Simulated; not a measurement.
**Na$_{2}$PdC$_{2}$: single-point calculation**

System: Na$_{2}$PdC$_{2}$ (P-3m1, 5 atoms in the cell).
Method: DFT, r2SCAN, plane waves, PAW, no spin polarisation.

The structure derives from a Materials Project entry. The geometry comes from this level: r2SCAN. It belongs to a series of runs on one base structure; here: volume -3%. Figures and captions count atoms from 1; the log counts them from 0 in places.

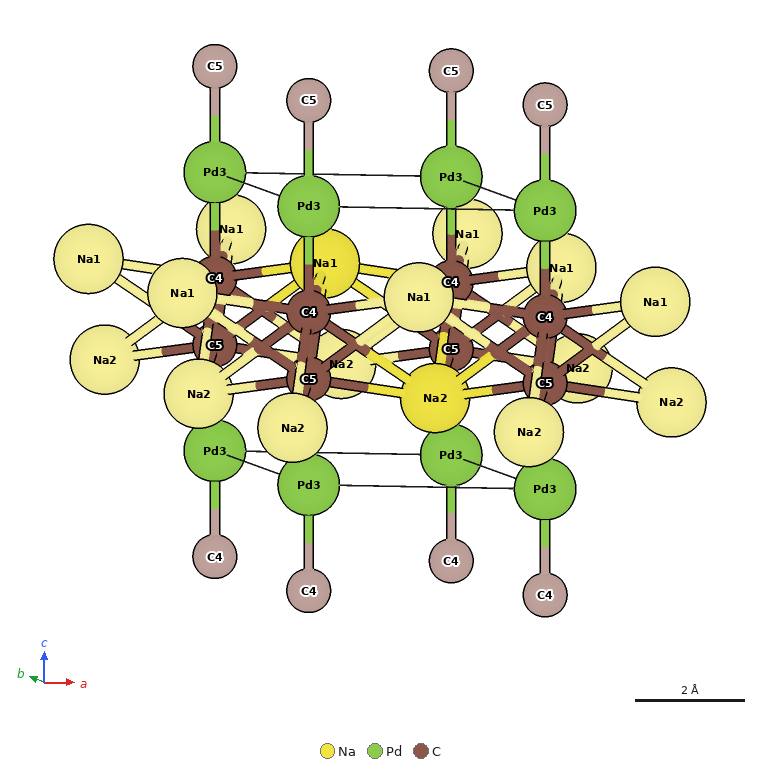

*The structure (ball-and-stick view of the cell of the calculation, seen slightly off an axis; neighbours outside the cell are drawn fainter; atoms are numbered from 1 in the order of the input). An atom can appear more than once, as a periodic image.*

### Summary

| quantity | value |
| --- | --- |
| outcome | converged |
| space group (tolerance 0.01 Å) | P-3m1 (164) |
| electrons treated | 44 |
| free energy | −10466.4476 eV |
| Fermi energy | 5.048 eV |
| gap on the k-point mesh | 0.99 eV |
| pressure | 2.42 GPa |
| largest force (length of the vector) | 0.675 eV/Å |
| hardware | 2 threads of Arm Neoverse V1, 24 GiB of memory available, shared host |
| wall time | 4.9 s (CPU time 9.4 s) |
| peak memory | 0.6 GiB |

### Input file
```yaml
crystal:
  lattice:
    - [4.391917447, 0.0, 0.0]
    - [-2.1959587235, 3.8035120805, 0.0]
    - [0.0, 0.0, 5.1995380856]
  atoms:
    - { symbol: Na, position: [0.3333333333, 0.6666666667, 0.718895104] }
    - { symbol: Na, position: [0.6666666667, 0.3333333333, 0.281104896] }
    - { symbol: Pd, position: [0.0, 0.0, 0.0] }
    - { symbol: C, position: [0.0, 0.0, 0.6198195878] }
    - { symbol: C, position: [0.0, 0.0, 0.3801804122] }
kpoints:
  mp_grid: { grid: [6, 6, 4] }
hamiltonian:
  xc: r2scan
scf:
  occupations: { method: fixed }
  n_extra_bands: 5
output:
  forces: true
  stress: true
  eigenvalues: true
```

Launch command:
```bash
dft run input.yaml --threads 2 --pin off --max-ram 3686MiB --backend cpu --events-out ev --progress --plain --runs-dir out
```

### Log
```
scf.n_extra_bands = 5 over 22 filled bands (N_el = 44.0): the run solves 27 bands
Engine: dft, aarch64-unknown-linux-gnu
Pseudopotentials: kind: paw
Pseudopotential: Na, paw, valence charge 9, recommended cutoff 500 eV (meta_gga), Na.paw
Pseudopotential: Pd, paw, valence charge 18, recommended cutoff 500 eV (meta_gga), Pd.paw
Pseudopotential: C, paw, valence charge 4, recommended cutoff 500 eV (meta_gga), C.paw
Functional definition: r2SCAN
  parameter k0 = 0.174
  parameter k1 = 0.065
  parameter a1 = 4.9479
  exchange = r2scan_x(k0 = k0, k1 = k1, a1 = a1)
  correlation = r2scan_c
Crystal: 5 atoms, lattice volume = 86.857 Å³
Basis set: ecut = 500 eV, 2227 PW (Γ), exchange–correlation on 144×144×160 points (64 copies of the dense FFT grid, shifted against one another)
Bands: 27, of which v1, the nominal top of the filled ones, is band 22 counted from 1 (21 counted from 0)
Symmetry: 12 space group operations
Space group: P-3m1 (ITA 164), of the structure as read, at distance tolerance 4.4e-5 Å
k-points: 24 of 144
Non-local potential: Na, projectors of the file, l = 0: 3, l = 1: 2, l = 2: 1
Non-local potential: Pd, projectors of the file, l = 0: 2, l = 1: 2, l = 2: 2, l = 3: 1
Non-local potential: C, projectors of the file, l = 0: 2, l = 1: 2, l = 2: 1
PAW form: soft (Blöchl's): semilocal exchange-correlation on the pseudo side does not see the compensation charge
PAW frozen core: Na, regenerated for the run's functional (the file was generated under x = pbe(κ = 0.804, μ = 0.2195149727645171), c = pbe(β = 0.06672455060314922))
PAW frozen core: Pd, regenerated for the run's functional (the file was generated under x = pbe(κ = 0.804, μ = 0.2195149727645171), c = pbe(β = 0.06672455060314922))
PAW frozen core: C, regenerated for the run's functional (the file was generated under x = pbe(κ = 0.804, μ = 0.2195149727645171), c = pbe(β = 0.06672455060314922))
PAW one-centre angular grid: Na, 302 points (default); XC on 339 of its mesh's 2595 points in the sphere
PAW one-centre angular grid: Pd, 590 points (default); XC on 160 Gauss nodes
PAW one-centre angular grid: C, 302 points (default); XC on 239 of its mesh's 2573 points in the sphere
Initial density: superposition of atomic densities (neutral atoms: chi_scale 0, normalization atom), corrected by the library's trained network
Initial wavefunctions: pseudopotential atomic-orbital guess
Functional: x = r2scan, c = r2scan; τ floored in thin density (d = 2e-4 eV/Å³)
SCF iter   1: F=—  HF=-10466.441931 eV  |F-HF|=—  |Δ(HF+E_count)|=         —  Δρ=1.16e-2  dr2=1.05e-1  dr2_τ=3.45e-1  ethr=1.77e-3  ⟨swp⟩=4.8  Hψ=2331  notcnv=0  defer=61
preconditioner: auto → Resta (q_TF=auto, 2.436 Å⁻¹)  ε∞=2.8  [insulator: Δε(μ)=1.091 eV  Ē_g=16.820 eV  n_scr=22 (ndim 8)  ℏωp=22.5 eV  f_vac=0.128  ε∞_Penn≈2.8]
SCF iter   2: F=—  HF=-10466.452401 eV  |F-HF|=—  |Δ(HF+E_count)|=   1.05e-2  Δρ=5.98e-3  dr2=1.90e-2  dr2_τ=4.47e-3  ethr=2.39e-4  ⟨swp⟩=2.0  Hψ=1117  notcnv=0  defer=69
SCF iter   3: F=—  HF=-10466.448436 eV  |F-HF|=—  |Δ(HF+E_count)|=   3.96e-3  Δρ=2.55e-3  dr2=3.65e-3  dr2_τ=3.86e-4  ethr=4.32e-5  ⟨swp⟩=2.2  Hψ=1113  notcnv=0  defer=70
SCF iter   4: F=—  HF=-10466.447614 eV  |F-HF|=—  |Δ(HF+E_count)|=   8.22e-4  Δρ=9.93e-4  dr2=5.10e-4  dr2_τ=2.86e-5  ethr=8.29e-6  ⟨swp⟩=2.0  Hψ=829  notcnv=0  defer=70
SCF iter   5: F=—  HF=-10466.447553 eV  |F-HF|=—  |Δ(HF+E_count)|=   6.06e-5  Δρ=1.77e-4  dr2=2.77e-5  dr2_τ=1.53e-6  ethr=1.16e-6  ⟨swp⟩=2.7  Hψ=1090  notcnv=0  defer=60
SCF iter   6: F=—  HF=-10466.447553 eV  |F-HF|=—  |Δ(HF+E_count)|=   6.21e-7  Δρ=2.79e-5  dr2=1.16e-6  dr2_τ=8.75e-8  ethr=6.30e-8  ⟨swp⟩=2.4  Hψ=998  notcnv=0  defer=24
SCF iter   7: F=-10466.447553 eV  HF=-10466.447553 eV  |F-HF|=7.26e-9  |Δ(HF+E_count)|=   3.97e-7  Δρ=6.90e-6  dr2=6.95e-8  dr2_τ=5.12e-9  ethr=2.27e-10  ⟨swp⟩=8.7  Hψ=3477  notcnv=0
SCF 1 converged in 7 iterations: F = -10466.447553 eV  dr2 = 6.95e-8
  greatest PAW one-centre occupation: 1.003 electrons in one spin orbital (limit 2), on the Pd atom at site 2 (counted from 0), in its partial waves of l = 0
SCF converged after 7 iterations
Free energy (F): -10466.447553 eV
Harris-Foulkes:  -10466.447553 eV  (|F-HF|=7.26e-9)
Internal energy: -10466.447553 eV  (E = F + TS)
E sigma→0 (E₀):  -10466.447553 eV
Fermi energy:    5.047848 eV
--- Per-component energies (eV) ---
  E_band       = -826.286153
  E_kinetic    = 935.319966
  E_local      = -5892.893374  (includes V_loc(G=0)·N_el)
  E_nonlocal   = 503.623556
  E_hartree    = 2266.787683
  E_xc         = -327.881873
  E_vxc        = -474.277704  (∫ρ·V_xc dr)
  E_paw        = -4508.886498  (= ΣΔE_a)
  E_vpaw       = -466.754568  (= ΣTr[D̂ρ^β])
  E_aug_tail   = 0.000108  (compensation charges beyond the density's cutoff)
  E_vtau       = 35.123392  (kinetic-family band-sum trace: ∫τ·v_τ [+ j·A + Jᵃ·Aᵃ] dr)
  E_ewald      = -3441.962951
  E_core_change = -0.554169  (= ΣΔE_core)
  E_smearing   = -0.000000  (= −TS)
  E_closure    = -0.000000  (closes the sum)
  Σ components = -10466.447553   (vs F -10466.447553, Δ=0.00e0)
--- Forces (eV/Å), atoms counted from 1 ---
  atom   1  Na    -0.00000000     0.00000000    -0.01430260
  atom   2  Na    -0.00000000    -0.00000000     0.01430260
  atom   3  Pd     0.00000000     0.00000000     0.00000000
  atom   4  C      0.00000000     0.00000000     0.67496581
  atom   5  C     -0.00000000    -0.00000000    -0.67496581
  max |Σ_I F_I| component: 1.37e-18 eV/Å
--- Stress (GPa, compression-positive) ---
        0.910557      -0.000000       0.000000
       -0.000000       0.910557       0.000000
        0.000000       0.000000       5.429136
  P = ⅓ Tr σ = 2.4167 GPa (24.167 kbar)
--- Band table (eV; the first three rows and the last of 24) ---
  k-point 0: bands = ["-80.4291", "-48.3891", "-48.3857", "-45.6639", "-45.1900", "-45.1900", "-18.8585", "-18.8200", "-18.8053", "-18.8053", "-18.7895", "-18.7895", "-9.3719", "-0.5786", "-0.3196", "2.4786", "2.4786", "2.9350", "2.9973", "2.9973", "3.7128", "3.7128", "9.9240", "11.6983", "11.6983", "11.8435", "12.7003"]
  k-point 1: bands = ["-80.4291", "-48.3889", "-48.3859", "-45.6639", "-45.1899", "-45.1899", "-18.8543", "-18.8246", "-18.8037", "-18.8037", "-18.7910", "-18.7910", "-9.3018", "-2.0675", "1.4735", "1.7662", "1.7662", "2.9777", "3.7096", "3.7096", "4.1396", "4.1396", "9.4997", "10.2755", "10.2755", "11.1837", "13.7967"]
  k-point 2: bands = ["-80.4290", "-48.3887", "-48.3860", "-45.6640", "-45.1899", "-45.1899", "-18.8480", "-18.8314", "-18.8015", "-18.8015", "-18.7932", "-18.7932", "-9.2277", "-2.6992", "1.4474", "1.4474", "2.4923", "2.9904", "3.7150", "3.7150", "5.0478", "5.0478", "9.0809", "9.0809", "9.2762", "10.4466", "14.1569"]
  k-point 23: bands = ["-80.4290", "-48.3873", "-48.3873", "-45.6641", "-45.1903", "-45.1903", "-18.8447", "-18.8447", "-18.8155", "-18.7952", "-18.7952", "-18.7949", "-9.1245", "-2.5335", "1.0266", "1.0266", "2.8483", "3.7627", "3.7627", "4.6311", "4.8317", "4.8317", "6.9808", "6.9808", "11.8898", "11.8898", "12.3940"]
```

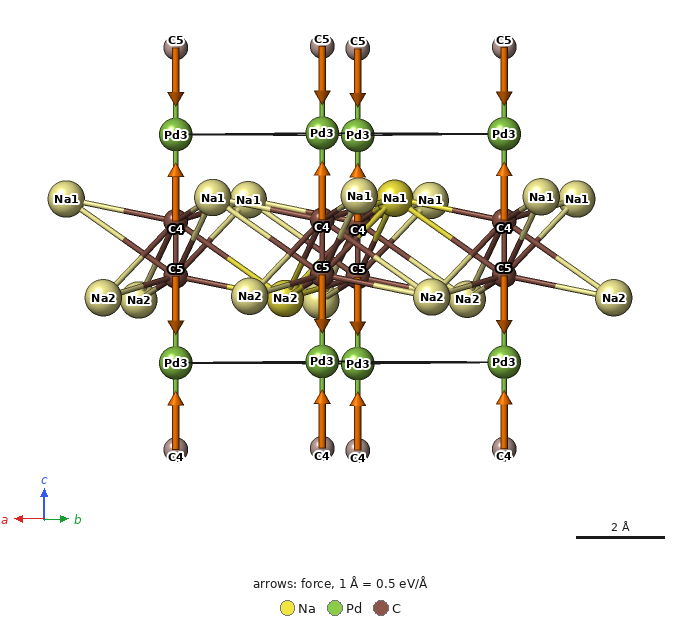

*Forces on the atoms as orange arrows (ball-and-stick view of the cell of the calculation, seen at an oblique angle; neighbours outside the cell are drawn fainter; atoms are numbered from 1 in the order of the input); the smallest are left out.*

The largest act on C4, C5 (0.67 eV/Å). The geometry is not a stationary point of this energy.

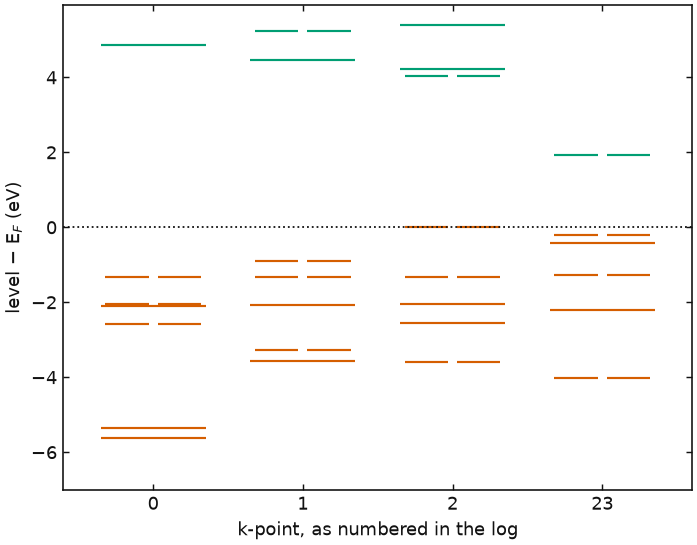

*Kohn–Sham levels near the Fermi level (dotted) at the few k-points that the log prints; levels within 0.02 eV of each other stand side by side.*

Among these points the highest filled and lowest empty levels are 1.93 eV apart; the gap on the full mesh, 0.99 eV, has an edge at a point that isn't printed.
